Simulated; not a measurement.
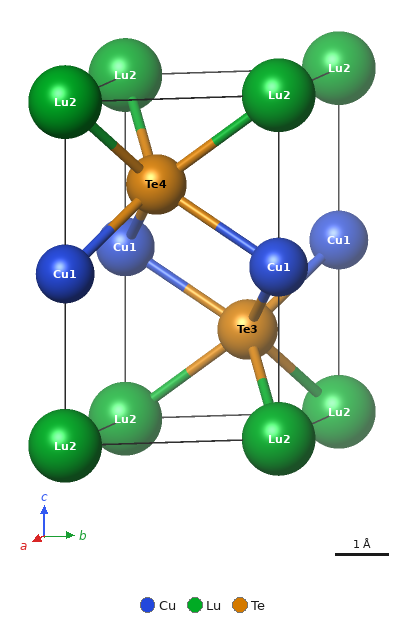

The input geometry (ball-and-stick view of the cell of the calculation, seen slightly off an axis; atoms are numbered from 1 in the order of the input).

Density-of-states calculation of LuCuTe₂

- system: LuCuTe₂ (4 atoms in the cell)
- method: DFT PBE0 form with exact-exchange fraction 0.1, scalar-relativistic, plane waves, PAW, no spin polarisation

The structure derives from a Materials Project entry. Figures and captions count atoms from 1; the log counts them from 0 in places.

Input:
```yaml
crystal:
  lattice:
    - [4.2177597138, 0.0, 0.0]
    - [-2.1088798569, 3.6526870592, 0.0]
    - [0.0, 0.0, 6.6379892455]
  atoms:
    - { symbol: Cu, position: [0.0, 0.0, 0.5] }
    - { symbol: Lu, position: [0.0, 0.0, 0.0] }
    - { symbol: Te, position: [0.3333333333, 0.6666666667, 0.2725999725] }
    - { symbol: Te, position: [0.6666666667, 0.3333333333, 0.7274000275] }
basis:
  ecutwfc: 420
  ecutrho_ratio: 4
kpoints:
  mp_grid: { grid: [4, 4, 2] }
hamiltonian:
  xc: { exchange: pbe, correlation: pbe, exx: { coeff: 0.1 } }
scf:
  occupations: { method: gaussian, width: 0.05 }
  n_extra_bands: 15
output:
  forces: true
  stress: true
  eigenvalues: true
  populations: true
  hubbard: { sites: [{ species: Lu, l: f }] }
  dos: { projected: true, de: 0.02 }
```

Run on 4 threads of Intel Xeon (Sapphire Rapids), 16 GiB of memory available, shared host.

Launch command:
```bash
dft run input.yaml --threads 4 --pin off --max-ram 6144MiB --backend cpu --events-out ev --progress --plain --runs-dir out
```

The program's output:
```
Warning: output.stress: scf.convergence.dr2_threshold = 1e-7 eV (the SCF's general default) is looser than the 4e-10 eV advised for a printed stress (1e-10 eV for each atom of the cell: 4). What an SCF threshold leaves in a stress goes as its square root, and in the free energy as the threshold itself, and one threshold admits the most on a small cell: of the crystals measured, under no hybrid functional and no lock of the moments, on runs that ended without the residual-converged pass, on stresses that held no estimate of that error, the worst erred by over 100 MPa in a component at 1e-7 eV an atom and by under 5 at 1e-10. Set scf.convergence.dr2_threshold to 4e-10 eV or tighter. The threshold is an SCF's pass mark: one that does not reach it within its budget of iterations ends unconverged, or closes short of it on a stop that the run arms, and scf.convergence.dr2_threshold's page says what that costs each kind of run
Warning: output.stress: scf.exx.energy_threshold = 1e-6 eV is looser than the 4e-8 eV advised for a stress under a hybrid functional (1e-8 eV for each atom of the cell: 4). Every SCF of the exchange loop can meet its threshold on dr2 while the loop round them stops early: no threshold on dr2 bounds what that leaves in the stress. Set scf.exx.energy_threshold to 4e-8 eV or tighter. The threshold is the loop's pass mark: a loop that does not reach it within its budget of cycles ends unconverged, and scf.exx.energy_threshold's page has the law
Lu: projections on atomic orbitals take those of the free atom [Kr 4d10] 4f14 5s2 5p6 5d1 6s2, of charge +0.00 (hamiltonian.pseudopotentials.projection_atoms); the dataset's partial waves leave at most 5.1e-5 of an orbital's norm unspanned inside its sphere
scf.n_extra_bands = 15 over 38 filled bands (N_el = 76.0): the run solves 53 bands
Engine: dft, x86_64-unknown-linux-gnu
Pseudopotentials: kind: paw
Pseudopotential: Cu, paw, valence charge 19, recommended cutoff 420 eV (normal), Cu.paw
Pseudopotential: Lu, paw, valence charge 25, recommended cutoff 420 eV (normal), Lu.paw
Pseudopotential: Te, paw, valence charge 16, recommended cutoff 420 eV (normal), Te.paw
Functional definition: unnamed
  parameter a_1 = 0.1
  exchange = (1 - a_1)*pbe_x + a_1*exact_x
  correlation = pbe_c
Crystal: 4 atoms, lattice volume = 102.266 Å³
Basis set: ecut = 420 eV, 1949 PW (Γ), exchange–correlation on 60×60×90 points (8 copies of the dense FFT grid, shifted against one another)
Bands: 53, of which v1, the nominal top of the filled ones, is band 38 counted from 1 (37 counted from 0)
Symmetry: 12 space group operations
Space group: P-3m1 (ITA 164), of the structure as read, at distance tolerance 4.7e-5 Å
k-points: 8 of 32
Non-local potential: Cu, projectors of the file, l = 0: 3, l = 1: 2, l = 2: 3, l = 3: 1
Non-local potential: Lu, projectors of the file, l = 0: 3, l = 1: 2, l = 2: 2, l = 3: 3
Non-local potential: Te, projectors of the file, l = 0: 2, l = 1: 2, l = 2: 2, l = 3: 2
PAW form: soft (Blöchl's): semilocal exchange-correlation on the pseudo side does not see the compensation charge
PAW frozen core: Cu, regenerated for the run's functional, and the local potential with it (the file was generated under x = pbe(κ = 0.804, μ = 0.2195149727645171), c = pbe(β = 0.06672455060314922))
PAW frozen core: Lu, regenerated for the run's functional, and the local potential with it (the file was generated under x = pbe(κ = 0.804, μ = 0.2195149727645171), c = pbe(β = 0.06672455060314922))
PAW frozen core: Te, regenerated for the run's functional, and the local potential with it (the file was generated under x = pbe(κ = 0.804, μ = 0.2195149727645171), c = pbe(β = 0.06672455060314922))
PAW one-centre angular grid: Cu, 590 points (default); XC on 64 Gauss nodes
PAW one-centre angular grid: Lu, 590 points (default); XC on 64 Gauss nodes
PAW one-centre angular grid: Te, 590 points (default); XC on 64 Gauss nodes
Initial density: superposition of atomic densities (neutral atoms: chi_scale 0, normalization atom), corrected by the library's trained network
Initial wavefunctions: pseudopotential atomic-orbital guess
Functional: x = pbe(κ = 0.804, μ = 0.2195149727645171), c = pbe(β = 0.06672455060314922), warm-up for x = 0.9 pbe(κ = 0.804, μ = 0.2195149727645171) + 0.1 exact, c = pbe(β = 0.06672455060314922)
SCF iter   1: F=—  HF=-35320.392334 eV  |F-HF|=—  |Δ(HF+E_count)|=         —  Δρ=3.41e-3  dr2=2.26e-2  ethr=1.77e-3  ⟨swp⟩=12.9  Hψ=1951  notcnv=0
preconditioner: auto → none  [insulator: Δε(μ)=0.387 eV  Ē_g=10.357 eV  σ=0.050 eV  W_gap=1.00  n_scr=34 (ndim 8)  ℏωp=23.2 eV  f_vac=0.022  D(μ)=0.00/eV (n_scr^D=0)]
SCF iter   2: F=—  HF=-35320.402743 eV  |F-HF|=—  |Δ(HF+E_count)|=   1.04e-2  Δρ=7.39e-3  dr2=8.72e-2  ethr=2.98e-5  ⟨swp⟩=4.5  Hψ=1133  notcnv=0  defer=1
SCF iter   3: F=—  HF=-35320.390017 eV  |F-HF|=—  |Δ(HF+E_count)|=   1.27e-2  Δρ=2.04e-3  dr2=3.05e-3  ethr=2.98e-5  ⟨swp⟩=4.1  Hψ=1026  notcnv=0
SCF iter   4: F=—  HF=-35320.389676 eV  |F-HF|=—  |Δ(HF+E_count)|=   3.41e-4  Δρ=4.91e-4  dr2=3.10e-4  ethr=4.01e-6  ⟨swp⟩=4.0  Hψ=810  notcnv=0
iter 5 solved again at ethr=2.19e-8 eV; its pass at ethr=4.07e-7 eV (dr2=1.67e-5 eV) is discarded
SCF iter   5: F=—  HF=-35320.389685 eV  |F-HF|=—  |Δ(HF+E_count)|=   9.12e-6  Δρ=1.66e-4  dr2=1.68e-5  ethr=2.19e-8  ⟨swp⟩=4.0  Hψ=1669  notcnv=0
SCF iter   6: F=-35320.389696 eV  HF=-35320.389697 eV  |F-HF|=1.11e-6  |Δ(HF+E_count)|=   1.18e-5  Δρ=5.38e-5  dr2=1.91e-6  ethr=2.19e-8  ⟨swp⟩=4.0  Hψ=910  notcnv=0
SCF 1 stopped early in 6 iterations: F = -35320.389696 eV  dr2 = 1.91e-6
  greatest PAW one-centre occupation: 1.000 electrons in one spin orbital (limit 2), on the Cu atom at site 0 (counted from 0), in its partial waves of l = 0
Initial density: handed on by an earlier stage of this run
Initial wavefunctions: those handed on with the density
Functional: x = 0.9 pbe(κ = 0.804, μ = 0.2195149727645171) + 0.1 exact, c = pbe(β = 0.06672455060314922)
Frozen-core exchange: fock
SCF iter   1: F=—  HF=-35322.186456 eV  |F-HF|=—  |Δ(HF+E_count)|=         —  Δρ=1.39e-2  dr2=1.64e-1  ethr=2.51e-8  ⟨swp⟩=10.0  Hψ=2295  notcnv=0
preconditioner: auto → none  [insulator: Δε(μ)=1.011 eV  Ē_g=11.776 eV  σ=0.050 eV  W_gap=1.00  n_scr=34 (ndim 8)  ℏωp=23.2 eV  f_vac=0.025  D(μ)=0.00/eV (n_scr^D=0)]
SCF iter   2: F=—  HF=-35322.226357 eV  |F-HF|=—  |Δ(HF+E_count)|=   3.99e-2  Δρ=2.02e-2  dr2=3.95e-1  ethr=2.51e-8  ⟨swp⟩=6.4  Hψ=2031  notcnv=0  recentre
SCF iter   3: F=—  HF=-35322.150586 eV  |F-HF|=—  |Δ(HF+E_count)|=   7.58e-2  Δρ=4.96e-3  dr2=2.15e-2  ethr=2.51e-8  ⟨swp⟩=6.2  Hψ=1982  notcnv=0
SCF iter   4: F=—  HF=-35322.147331 eV  |F-HF|=—  |Δ(HF+E_count)|=   3.26e-3  Δρ=1.04e-3  dr2=1.04e-3  ethr=2.51e-8  ⟨swp⟩=5.0  Hψ=1583  notcnv=0
SCF iter   5: F=—  HF=-35322.151063 eV  |F-HF|=—  |Δ(HF+E_count)|=   3.73e-3  Δρ=5.53e-4  dr2=3.82e-4  ethr=2.51e-8  ⟨swp⟩=5.0  Hψ=1413  notcnv=0
SCF iter   6: F=—  HF=-35322.151002 eV  |F-HF|=—  |Δ(HF+E_count)|=   6.11e-5  Δρ=9.21e-5  dr2=2.40e-5  ethr=2.51e-8  ⟨swp⟩=4.0  Hψ=1104  notcnv=0
SCF iter   7: F=—  HF=-35322.151022 eV  |F-HF|=—  |Δ(HF+E_count)|=   2.07e-5  Δρ=6.56e-5  dr2=7.20e-6  ethr=2.51e-8  ⟨swp⟩=3.1  Hψ=786  notcnv=0  defer=1
SCF iter   8: F=-35322.151021 eV  HF=-35322.151021 eV  |F-HF|=5.51e-7  |Δ(HF+E_count)|=   1.13e-6  Δρ=2.45e-5  dr2=1.43e-6  ethr=8.90e-9  ⟨swp⟩=2.4  Hψ=759  notcnv=0  defer=1
SCF 2 stopped early in 8 iterations: F = -35322.151021 eV  dr2 = 1.43e-6
  Residual-converged pass: ⟨swp⟩=4.0  Hψ=1222  notcnv=0  max |occ|·‖R‖ = 5.7e-6 eV (tolerance 6.7e-6 eV)  dr2=1.41e-6  dr2_onsite=6.00e-8  max |Δocc| = 6.3e-41
hybrid outer 1: dexx = +3.871e-3 eV, tail = 2.17e-5 eV
Frozen-core exchange: fock
SCF iter   1: F=—  HF=-35322.150976 eV  |F-HF|=—  |Δ(HF+E_count)|=         —  Δρ=1.65e-5  dr2=1.83e-7  ethr=1.43e-7  ⟨swp⟩=4.9  Hψ=959  notcnv=0
preconditioner: auto → none  [insulator: Δε(μ)=0.870 eV  Ē_g=11.592 eV  σ=0.050 eV  W_gap=1.00  n_scr=34 (ndim 8)  ℏωp=23.2 eV  f_vac=0.025  D(μ)=0.00/eV (n_scr^D=0)]
SCF iter   2: F=—  HF=-35322.150976 eV  |F-HF|=—  |Δ(HF+E_count)|=   7.91e-8  Δρ=5.26e-6  dr2=2.95e-8  ethr=2.25e-10  ⟨swp⟩=4.0  Hψ=1240  notcnv=0
SCF iter   3: F=—  HF=-35322.150976 eV  |F-HF|=—  |Δ(HF+E_count)|=  6.11e-10  Δρ=1.03e-6  dr2=1.16e-8  ethr=2.30e-11  ⟨swp⟩=3.4  Hψ=825  notcnv=0
SCF iter   4: F=—  HF=-35322.150976 eV  |F-HF|=—  |Δ(HF+E_count)|=   6.74e-8  Δρ=1.37e-6  dr2=6.95e-9  ethr=3.35e-12 (applied; sched 2.27e-12)  ⟨swp⟩=4.5  Hψ=1127  notcnv=0  defer=1
SCF iter   5: F=-35322.150976 eV  HF=-35322.150976 eV  |F-HF|=1.60e-10  |Δ(HF+E_count)|=   1.47e-9  Δρ=3.26e-7  dr2=1.03e-10  ethr=2.43e-12 (applied; sched 2.27e-12)  ⟨swp⟩=3.1  Hψ=832  notcnv=0
SCF 3 converged in 5 iterations: F = -35322.150976 eV  dr2 = 1.03e-10
  Residual-converged pass: ⟨swp⟩=3.8  Hψ=1035  notcnv=0  max |occ|·‖R‖ = 6.2e-7 eV (tolerance 6.3e-7 eV)  dr2=1.05e-10  dr2_onsite=9.70e-11  max |Δocc| = 3.6e-42
```

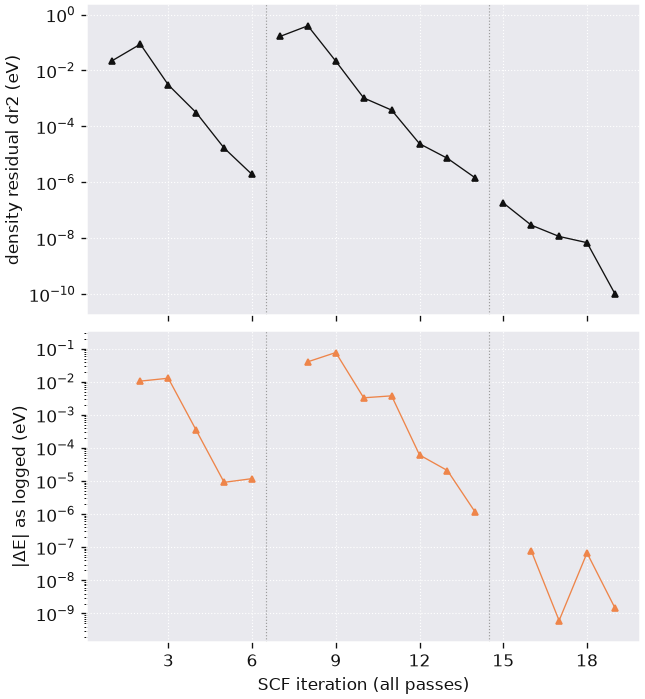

Convergence of the self-consistent field: density residual dr2 and size of the energy change against the SCF iteration. The run starts with a semilocal functional; after that each stretch between dotted lines is one SCF of the hybrid functional between two exact rebuilds of the exchange operator by the outer loop. Early passes are stopped at a loose threshold. The passes take 6, 8 and 5 iterations.

```
hybrid outer 2: dexx = +7.014e-8 eV, tail = 2.08e-9 eV, Δε = 1.26e-3 eV (about 2.58e-5 eV left of the loop's levels), ΔF = 1.47e-3 eV/Å (tail 1.68e-4)
hybrid SCF converged: 2 outer / 13 inner (+6 warm-up), last move |dexx| = 7.01e-8 eV, tail = 2.08e-9 eV
Stability not checked: this state was not tested for a lower state beside it, because the functional holds exact exchange (a hybrid, or Hartree-Fock), whose exchange loop this test does not read (fock_operator; see scf.lower_state_search)
Free energy (F): -35322.150976 eV
Frozen-core exchange: fock
Harris-Foulkes:  -35322.150976 eV  (|F-HF|=1.60e-10)
Internal energy: -35322.150976 eV  (E = F + TS)
E sigma→0 (E₀):  -35322.150976 eV
Fermi energy:    12.084405 eV
--- Per-component energies (eV) ---
  E_band       = -1008.480580
  E_kinetic    = 1078.771580
  E_local      = -14462.593287  (includes V_loc(G=0)·N_el)
  E_nonlocal   = 358.892995
  E_hartree    = 6786.998565
  E_xc         = -503.768991
  E_vxc        = -526.977552  (∫ρ·V_xc dr)
  E_exx        = -134.957129  (= α·E_x^exact, valence–valence)
  E_paw        = -18291.911786  (= ΣΔE_a)
  E_vpaw       = -760.658178  (= ΣTr[D̂ρ^β])
  E_aug_tail   = -0.000058  (compensation charges beyond the density's cutoff)
  E_ewald      = -10154.020067
  E_core_change = 0.437201  (= ΣΔE_core)
  E_smearing   = -0.000000  (= −TS)
  E_closure    = 0.000001  (closes the sum)
  Σ components = -35322.150976   (vs F -35322.150976, Δ=-7.28e-12)
--- Forces (eV/Å), atoms counted from 1 ---
  atom   1  Cu     0.00000000     0.00000000     0.00000000
  atom   2  Lu    -0.00000000    -0.00000000     0.00000000
  atom   3  Te    -0.00000000    -0.00000000    -0.08064376
  atom   4  Te     0.00000000     0.00000000     0.08064376
  max |Σ_I F_I| component: 7.23e-20 eV/Å
--- Stress (GPa, compression-positive) ---
        0.375716       0.000000       0.000000
        0.000000       0.375716       0.000000
        0.000000      -0.000000      -0.226932
  P = ⅓ Tr σ = 0.1748 GPa (1.748 kbar)
--- Band table (eV; the first three rows and the last of 8) ---
  k-point 0: bands = ["-102.4852", "-59.2972", "-59.2454", "-59.2454", "-46.3994", "-25.9215", "-25.9215", "-25.9184", "-25.9184", "-25.9115", "-25.9115", "-25.9110", "-25.9110", "-25.9097", "-25.9093", "-16.5579", "-16.5252", "-16.5252", "-1.1933", "0.3709", "4.9452", "4.9477", "4.9477", "4.9597", "4.9666", "4.9666", "4.9696", "5.7248", "8.0752", "8.0752", "8.8674", "8.9763", "8.9763", "10.3415", "10.3415", "10.9316", "10.9316", "11.3915", "13.8681", "14.2223", "14.2223", "14.4717", "14.9398", "16.0342", "16.0342", "17.2782", "17.2782", "19.5830", "19.9870", "21.0116", "21.0116", "21.7749", "22.2124"]
  k-point 1: bands = ["-102.4852", "-59.2970", "-59.2454", "-59.2454", "-46.3994", "-25.9219", "-25.9219", "-25.9179", "-25.9179", "-25.9119", "-25.9119", "-25.9107", "-25.9107", "-25.9097", "-25.9094", "-16.5585", "-16.5253", "-16.5253", "-0.6521", "-0.4270", "4.9244", "4.9462", "4.9462", "4.9490", "4.9662", "4.9662", "4.9696", "7.6886", "8.0310", "8.2984", "8.2984", "8.9913", "8.9913", "9.2992", "9.5242", "9.5242", "11.6501", "11.6501", "13.3652", "13.8130", "13.8130", "15.5538", "16.3903", "16.3903", "17.5603", "17.8016", "18.7501", "18.7501", "18.7844", "18.7844", "18.9469", "21.9988", "22.6184"]
  k-point 2: bands = ["-102.4852", "-59.2972", "-59.2453", "-59.2452", "-46.3989", "-25.9219", "-25.9217", "-25.9184", "-25.9177", "-25.9119", "-25.9109", "-25.9106", "-25.9101", "-25.9090", "-25.9086", "-16.5586", "-16.5501", "-16.5327", "-0.6838", "0.4167", "4.9450", "4.9508", "4.9532", "4.9577", "4.9598", "4.9642", "4.9655", "6.5030", "7.5230", "7.9766", "8.1322", "8.8820", "8.8903", "9.0895", "9.3840", "9.8636", "10.6892", "11.0539", "13.0828", "14.7530", "14.7635", "16.0891", "16.2936", "16.4604", "16.7718", "17.2254", "19.0217", "19.1362", "19.4660", "19.8695", "21.1806", "22.3333", "22.4115"]
  k-point 7: bands = ["-102.4852", "-59.2971", "-59.2452", "-59.2452", "-46.3983", "-25.9219", "-25.9205", "-25.9201", "-25.9177", "-25.9113", "-25.9105", "-25.9100", "-25.9099", "-25.9081", "-25.9080", "-16.5784", "-16.5531", "-16.5423", "0.1080", "0.3364", "4.9477", "4.9546", "4.9564", "4.9586", "4.9606", "4.9670", "4.9694", "6.5569", "6.6803", "7.7557", "7.9837", "8.3976", "8.6009", "9.1274", "9.1618", "9.3276", "10.4625", "10.5377", "13.8963", "13.9585", "15.4764", "15.5683", "15.7806", "17.2834", "17.8501", "17.9875", "18.0989", "19.4917", "19.7945", "21.1570", "21.4045", "22.9815", "23.9231"]
--- Löwdin populations: 4 sites ---
  site symbol       q [e]
     0     Cu     18.4853
     1     Lu     24.6433
     2     Te     16.3248
     3     Te     16.3248
  spilling = 0.002918 (of n_electrons = 76.000000)
--- Occupation matrices: 1 shell (Löwdin-built; ε = 2.00e-2, provisional) ---
  Lu1 f_4F: site group D3d (-3m)
  Lu1 f_4F -      Tr n = 6.9986  λ = 1.000 1.000 1.000 1.000 1.000 1.000 1.000  [7× z3 0.14 Eu(0.57)]
  Tr n, λ and their labels are of the run-group-symmetrised matrices; stabiliser: 24 of 24 elements of G0×{1,Θ} (closed), max defect 5.1e-15 at τ = 4.2e-3
```

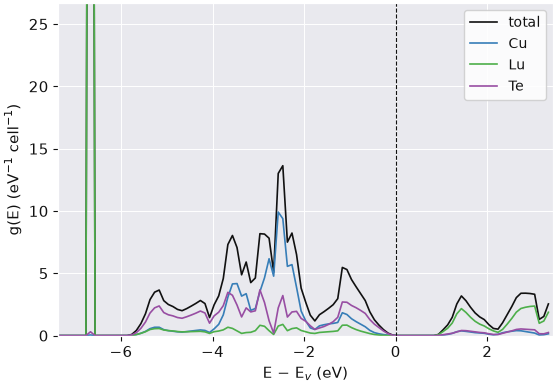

Density of states (projected on Löwdin-orthogonalised atomic shells), with energies from the valence-band top. There is a gap of 0.87 eV on the k-point mesh.

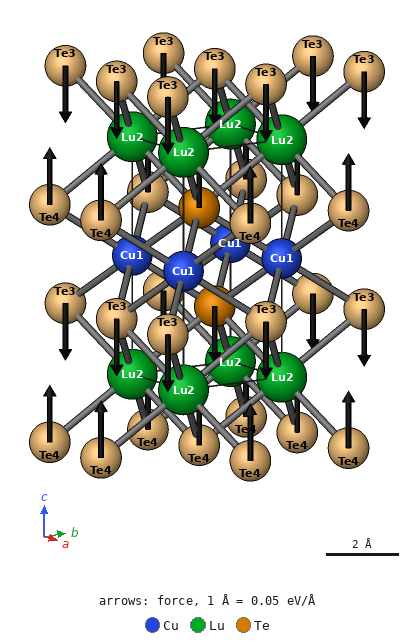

Forces on the atoms as black arrows (ball-and-stick view of the cell of the calculation, seen slightly off an axis; neighbours outside the cell are drawn fainter; atoms are numbered from 1 in the order of the input). The largest act on Te3, Te4 (0.08 eV/Å). The geometry is not a stationary point of this energy.

Summary:

| quantity | value |
| --- | --- |
| outcome | converged |
| space group (tolerance 0.01 Å) | P-3m1 (164) |
| electrons treated | 76 |
| free energy | −35322.1510 eV |
| Fermi energy | 12.084 eV |
| gap on the k-point mesh | 0.87 eV |
| pressure | 0.17 GPa |
| largest force (length of the vector) | 0.081 eV/Å |
| wall time | 20 s (CPU time 65 s) |
| peak memory | 1.4 GiB |

Remarks:

The program warns: the exchange loop's threshold is looser than advised for the stress; the SCF threshold is looser than advised for the printed stress. Spin-orbit coupling is left out, which matters for Te.
